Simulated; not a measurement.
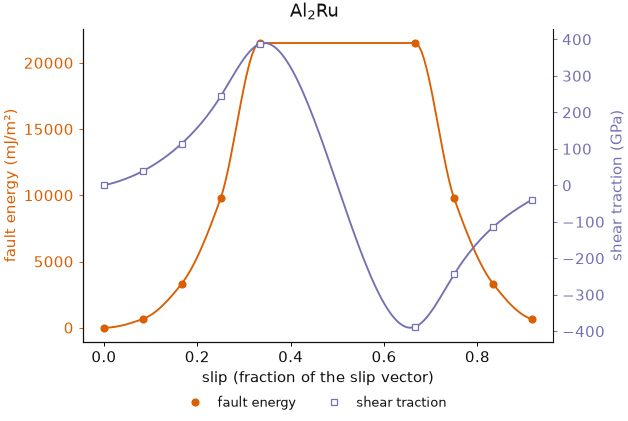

The plot gives the computed fault energy and shear traction against slip for Al₂Ru, space group I4/mmm (No. 139).

Structure:
```yaml
crystal:
  lattice:
    - [-3.12136, 0.00000, 0.00000]
    - [0.00000, -3.12136, 0.00000]
    - [0.00000, 0.00000, 16.84621]
  atoms:
    - { symbol: Al, position: [0.50000, 0.50000, 0.36929] }
    - { symbol: Al, position: [0.00000, 0.00000, 0.11929] }
    - { symbol: Al, position: [0.50000, 0.50000, 0.86929] }
    - { symbol: Al, position: [0.00000, 0.00000, 0.61929] }
    - { symbol: Al, position: [0.00000, 0.00000, 0.96021] }
    - { symbol: Al, position: [0.50000, 0.50000, 0.71021] }
    - { symbol: Al, position: [0.00000, 0.00000, 0.46021] }
    - { symbol: Al, position: [0.50000, 0.50000, 0.21021] }
    - { symbol: Ru, position: [0.00000, 0.00000, 0.28975] }
    - { symbol: Ru, position: [0.50000, 0.50000, 0.03975] }
    - { symbol: Ru, position: [0.00000, 0.00000, 0.78975] }
    - { symbol: Ru, position: [0.50000, 0.50000, 0.53975] }
```

How it was computed, with an electronic-structure code: rigid slide of a crystal across a plane by tilting cell vector c, one fault a cell, unrelaxed, by plane-wave density functional theory with PAW datasets, free energies less that of the undisturbed cell; scalar-relativistic. Level: PBEsol, no spin polarisation.

wave cutoff 420 eV; k mesh 15×15×3; occupations Gaussian; smearing width 0.15 eV; k shift (0, 0, 0) (mesh steps); start relaxed; height of the cut 0 (fraction of cell vector c); slip vector (1, -1) (multiples of cell vectors a and b).

The points at slip 0.6667, 0.75, 0.8333 and 0.9167 follow from computed ones by symmetry.

Question: How high is the barrier to slip, and is there a metastable fault?

Answer: The highest fault energy among the points, a lower bound to the barrier to rigid slip along this vector, is 21500 mJ/m² at slip 0.333; no local minimum, hence no metastable fault, shows among the points.

Question: Read off the course of the shear traction.

Answer: It goes from 0 GPa at slip 0.0000 to −39 GPa at 0.9167, not monotonically, with a high of 388 GPa at 0.3333 and a low of −388 GPa at 0.6667.

Question: What does the calculation give for the spacing at cut?

Answer: 1.34 Å.

Note: atoms far too close at some points of the scan.

Time and hardware: 5 of the runs behind this (PBEsol single point; inputs of 12 atoms) took 14 to 60 s of wall time each (median 53 s), on 2 threads of Intel Xeon Platinum 8488C (Sapphire Rapids). Launch command: `dft run input.yaml --threads 2 --pin off --max-ram 5120MiB --backend cpu --events-out ev --progress --plain --runs-dir out`. The hosts were shared, so the times are rough. The program was a development build.
